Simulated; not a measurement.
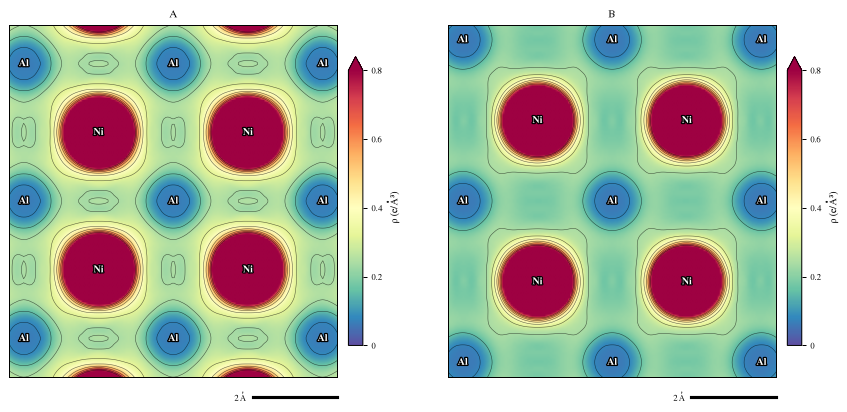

AlNi$_{3}$. The valence electron density of two cells that differ in size and shape, on the (100) plane of each (indices in the axes of the calculation cell), at one length scale and on one colour scale: B has 11.8 Å³ an atom and A 10.0.

These are results of DFT PBEsol, scalar-relativistic, plane waves, PAW, not measurements.

Core electrons are frozen (PAW), and the valence fields are smoothed inside the atomic spheres.

The larger cell:

```
Al Ni
1.0
     3.51909    0.00000    0.00000
     0.00000    3.51909    0.00000
     0.00000    0.00000    3.80061
Al Ni
1 3
Cartesian
  0.0000 0.0000 0.0000
  0.0000 1.7595 1.9003
  1.7595 0.0000 1.9003
  1.7595 1.7595 0.0000
```

The smaller cell: a = 3.519 Å, b = 3.519 Å, c = 3.238 Å, α = 90.00°, β = 90.00°, γ = 90.00°.

Q: What does the compression do to the bonding and the properties?

A: From the larger cell to the smaller, one Al–Ni contact goes from 2.59 to 2.39 Å, and the density at its midpoint from 0.27 to 0.35 e/Å³; the pressure goes from −13 to 21 GPa; the largest moment (Ni) goes from 0.2 to 0.0 μB.

Of two timed runs behind this (PBEsol single point; inputs of 4 atoms), the shorter took 28 s of wall time and the longer 52 s, on 2 threads of Intel Xeon 6975P-C (Granite Rapids). Launch command: `dft run input.yaml --threads 2 --pin off --max-ram 5120MiB --backend cpu --events-out ev --progress --plain --runs-dir out`. The hosts were shared, and the program was a development build.
